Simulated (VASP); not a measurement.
System: zincblende GaSb, space group F-43m, 2 atoms in the primitive cell. Cell and atoms are relaxed at each pressure; at 0 GPa, cubic a = 6.217 Å. VASP; PBE, VASP PAW PBE potentials, release 64 (Sb, Ga_d), no spin polarisation, no spin-orbit coupling, 8×8×8 k mesh, 600 eV cutoff, Fermi-Dirac smearing of 0.05 eV.

At 0 GPa the lowest conduction levels at the points plotted lie −0.30 eV (Γ), 0.31 eV (L), 0.95 eV (X) and 1.44 eV (K) above the valence top at Γ.

How does each level move from 0 GPa to 10 GPa?

Γ rises by 1.14 eV, L rises by 0.33 eV, X falls by 0.19 eV and K falls by 0.15 eV. Straight lines through the points have slopes of +112 at Γ, +33 at L, −20 at X and −16 at K (meV per GPa). The points bend away from straight lines by up to 0.05 eV, so these are means over the range. Going by straight lines between the points, the lowest is the one at Γ up to about 7.13 GPa and the one at L beyond. With the valence top at Γ, the lowest of these transitions turns from direct to indirect near 7.13 GPa.

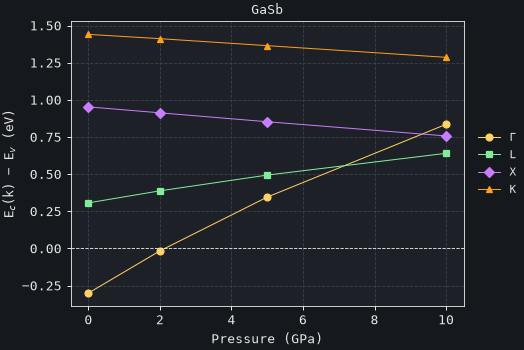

Lowest conduction level at each named k point, counted from the valence-band top at Γ. A negative value at Γ means that the s-like level, then filled, lies under the p-like triplet: the bands are inverted and there is no gap.

| pressure | Γ (eV) | L (eV) | X (eV) | K (eV) | volume (Å³/atom) |
| --- | --- | --- | --- | --- | --- |
| 0 GPa | −0.30 | 0.31 | 0.95 | 1.44 | 30.04 |
| 2 GPa | −0.02 | 0.39 | 0.91 | 1.41 | 28.84 |
| 5 GPa | 0.35 | 0.49 | 0.85 | 1.36 | 27.43 |
| 10 GPa | 0.84 | 0.64 | 0.76 | 1.29 | 25.70 |

Spin-orbit coupling is left out, which matters for Sb. LDA, GGA and most meta-GGA functionals understate gaps. Measured GaSb has a positive gap at its own volume; this functional understates it.

Timing: 4 timed runs behind this (PBE cell relaxation; inputs of 2 atoms) needed 84 s to 1.8 min of wall time each, on one MPI rank of AMD EPYC 7R13 (Zen 3). Launch command: `mpirun -np 1 vasp_std > vasp.out`. The hosts were shared with other jobs, which can slow a run.
